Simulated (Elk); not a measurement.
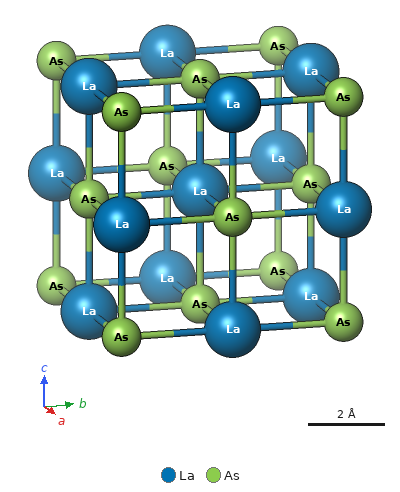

Fig. 1: The structure as given in the input (ball-and-stick view of the cell 4 times as large as that of the calculation, set on its symmetry axes, seen slightly off an axis).

**Single-point calculation of LaAs**

The run: single-point calculation of LaAs (2 atoms in the cell). Method and program: DFT, PBEsol, all-electron APW+lo, Dirac cores, scalar-relativistic bands; ground state, no spin polarisation (Elk 11.2.3 (patched build)).

The structure derives from an entry of the Crystallography Open Database.

Input (elk.in):
```
tasks
  0

xctype
  22

rgkmax
  7.5

gmaxvr
  14.0

lmaxapw
  9

lmaxo
  7

lmaxi
  2

nrmtscf
  1.5

lradstp
  4

nempty
  5

epspot
  1e-06

epsengy
  0.0001

maxscl
  150

swidth
  0.001

sppath
  './'

avec
  0.00000000000 5.81185269629 5.81185269629
  5.81185269629 0.00000000000 5.81185269629
  5.81185269629 5.81185269629 0.00000000000

atoms
  2
  'La.in'
  1
  0.500000000000 0.500000000000 0.500000000000   0.000 0.000 0.000
  'As.in'
  1
  0.000000000000 0.000000000000 0.000000000000   0.000 0.000 0.000

ngridk
  8 8 8
```

Run on 1 thread of Arm Neoverse V1, 24 GiB of memory available, shared host.

Command:
```bash
OMP_NUM_THREADS=1 elk
```

Standard output:
```
┌─────────────────────────────────┐
│ Elk code version 11.2.3 started │
└─────────────────────────────────┘

Info(readinput): the functional depends on the density's gradient
 twice the muffin-tin radial points are taken where nrmtscf is not given

┌──────────────────┐
│ Current task : 0 │
└──────────────────┘

Info(findsymcrys): atomic basis shift (lattice) :
  0.5000000000      0.5000000000      0.5000000000
See GEOMETRY.OUT for new atomic positions

Warning(gndstate): core states of species 1 leak from the muffin-tin :   0.2227730710E-03

Warning(gndstate): core states of species 2 leak from the muffin-tin :   0.1443105132E-03

┌──────────────────┐
│ Elk code stopped │
└──────────────────┘
```

INFO.OUT (set-up, first and last loops):
```
┌─────────────────────────┐
│ Elk code version 11.2.3 │
└─────────────────────────┘

All units are atomic (Hartree, Bohr, etc.)

┌─────────────────────────────────────────────────┐
│ Ground-state run starting from atomic densities │
└─────────────────────────────────────────────────┘

Lattice vectors :
   0.000000000       5.811852696       5.811852696
   5.811852696       0.000000000       5.811852696
   5.811852696       5.811852696       0.000000000

Reciprocal lattice vectors :
 -0.5405492565      0.5405492565      0.5405492565
  0.5405492565     -0.5405492565      0.5405492565
  0.5405492565      0.5405492565     -0.5405492565

Unit cell volume      :    392.6212405
Brillouin zone volume :   0.6317799137

Muffin-tin inner radius fraction :   0.1000000000E-01

Nuclei treated as point charges

Species : 1 (La)
 parameters loaded from : La.in
 name : lanthanum
 nuclear charge    :   -57.00000000
 electronic charge :    57.00000000
 atomic mass :    253209.2366
 muffin-tin radius :    2.800000000
 number of radial points in muffin-tin :   1049
 inner part over the whole radius :   0.9859371872E-02
 number on inner part of muffin-tin    :    757
 approximate nuclear radius :   0.9226798129E-04
 number of mesh points to nuclear radius :    397
 atomic positions (lattice), magnetic fields (Cartesian) :
  1 :   0.00000000  0.00000000  0.00000000    0.00000000  0.00000000  0.00000000

Species : 2 (As)
 parameters loaded from : As.in
 name : arsenic
 nuclear charge    :   -33.00000000
 electronic charge :    33.00000000
 atomic mass :    136573.7220
 muffin-tin radius :    2.400000000
 number of radial points in muffin-tin :    749
 inner part over the whole radius :   0.9427875440E-02
 number on inner part of muffin-tin    :    533
 approximate nuclear radius :   0.7712558785E-04
 number of mesh points to nuclear radius :    270
 atomic positions (lattice), magnetic fields (Cartesian) :
  1 :   0.50000000  0.50000000  0.50000000    0.00000000  0.00000000  0.00000000

Total number of atoms per unit cell :    2
Total muffin-tin volume :    149.8581584
 ratio of muffin-tin to unit cell volume :   0.3816863249

Spin treatment :
 spin-unpolarised

Number of Bravais lattice symmetries :   48
Number of crystal symmetries         :   48
Crystal has inversion symmetry
Real symmetric eigensolver will be used

k-point grid :      8     8     8
k-point offset :    0.000000000       0.000000000       0.000000000
k-point set is reduced with full crystal symmetry group
Total number of k-points :       29

Muffin-tin radius times maximum |G+k| :    7.500000000
 using average radius
Maximum |G+k| for APW functions       :    2.884615385
Maximum (1/2)|G+k|²                   :    4.160502959
Maximum |G| for potential and density :    14.00000000
Constant for pseudocharge density :   10
 order of it for each species :   17  17
 order of it for pair densities of each species (exact exchange by exxq0 0: 18) :   13   9
Radial integration step length :    4

G-vector grid sizes :     40    40    40
Number of G-vectors :    18149

Maximum angular momentum used for
 APW functions            :    9
 outer part of muffin-tin :    7
 inner part of muffin-tin :    2

Total nuclear charge    :   -90.00000000
Total core charge       :    64.00000000
Total valence charge    :    26.00000000
Total excess charge     :    0.000000000
Total electronic charge :    90.00000000

Effective Wigner radius, rₛ :    1.013633349

Number of empty states         :     10
Total number of valence states :     24
Total number of core states    :     64

Third-order local-orbitals added for an l without core states : T
Total number of local-orbitals :     47

Exchange-correlation functional :     22     0     0
 PBEsol, Phys. Rev. Lett. 100, 136406 (2008)
 gradient requirement :    1
 generalised gradient approximation (GGA)

Smearing type :    3
 Fermi-Dirac
Smearing width :   0.1000000000E-02
Effective electronic temperature (K) :    315.7750248

Mixing type :    3
 Broyden mixing, J. Phys. A: Math. Gen. 17, L317 (1984)

Kohn-Sham potential initialised from atomic data

┌──────────────────────────────┐
│ Self-consistent loop started │
└──────────────────────────────┘

┌─────────────────┐
│ Loop number : 1 │
└─────────────────┘

Energies :
 Fermi                       :     0.10800787858328
 sum of occupied eigenvalues :     -6555.7337108774
 electron kinetic            :      11398.979987575
 core electron kinetic       :      11163.275002579
 Coulomb                     :     -21870.460753985
 Coulomb potential           :     -17572.194840977
 nuclear-nuclear             :     -1031.8872502236
 electron-nuclear            :     -24122.863184447
 Hartree                     :      3284.2896806847
 Madelung                    :     -13084.363333497
 xc potential                :     -382.51885747512
 exchange                    :     -277.75399541159
 correlation                 :     -5.3790096260316
 electron entropic           :    -0.81026962990870E-05
 total energy                :     -10754.613779551

Charges :
 core                        :    64.00000000
 valence                     :    26.00000000
 interstitial                :    3.818192429
 muffin-tins (core leakage)
  species : 1 (La)
   atom 1                    :    54.40142329     (  0.2260145157E-03)
  species : 2 (As)
   atom 1                    :    31.78038428     (  0.1467203363E-03)
 total in muffin-tins        :    86.18180757
 total calculated charge     :    89.99918594
 total charge                :    90.00000000
 error                       :   0.8140566911E-03

[... loops left out ...]

┌──────────────────┐
│ Loop number : 15 │
└──────────────────┘

Energies :
 Fermi                       :     0.23954052343053
 sum of occupied eigenvalues :     -6544.2272291142
 electron kinetic            :      11399.623620907
 core electron kinetic       :      11163.074930423
 Coulomb                     :     -21870.512051913
 Coulomb potential           :     -17571.688791123
 nuclear-nuclear             :     -1031.8872502236
 electron-nuclear            :     -24123.497538769
 Hartree                     :      3284.8727370792
 Madelung                    :     -13084.667656352
 xc potential                :     -372.16205889748
 exchange                    :     -277.74856661439
 correlation                 :     -5.3814524183138
 electron entropic           :    -0.27541975692666E-04
 total energy                :     -10754.018477581

Charges :
 core                        :    64.00000000
 valence                     :    26.00000000
 interstitial                :    3.890588211
 muffin-tins (core leakage)
  species : 1 (La)
   atom 1                    :    54.53641614     (  0.2227730710E-03)
  species : 2 (As)
   atom 1                    :    31.57299565     (  0.1443105132E-03)
 total in muffin-tins        :    86.10941179
 total calculated charge     :    89.99925026
 total charge                :    90.00000000
 error                       :   0.7497439420E-03

┌──────────────────────────────┐
│ Self-consistent loop stopped │
└──────────────────────────────┘

Warning : core states of species 1 leak from the muffin-tin :   0.2227730710E-03

Warning : core states of species 2 leak from the muffin-tin :   0.1443105132E-03

Wrote STATE.OUT
```

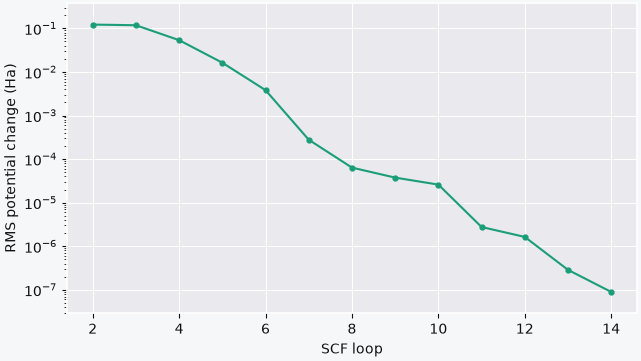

Fig. 2: Convergence of the self-consistent field: RMS potential change against the SCF loop. The residual falls at every step.

Summary:

- outcome: converged
- space group (tolerance 0.01 Å): Fm-3m (225)
- total energy: −10754.018478 hartree
- Fermi energy: 0.239541 hartree
- wall time: 13 s
- peak memory: 0.08 GiB

Remarks:

The program warns: core states of species 1 leak from the muffin-tin; core states of species 2 leak from the muffin-tin.
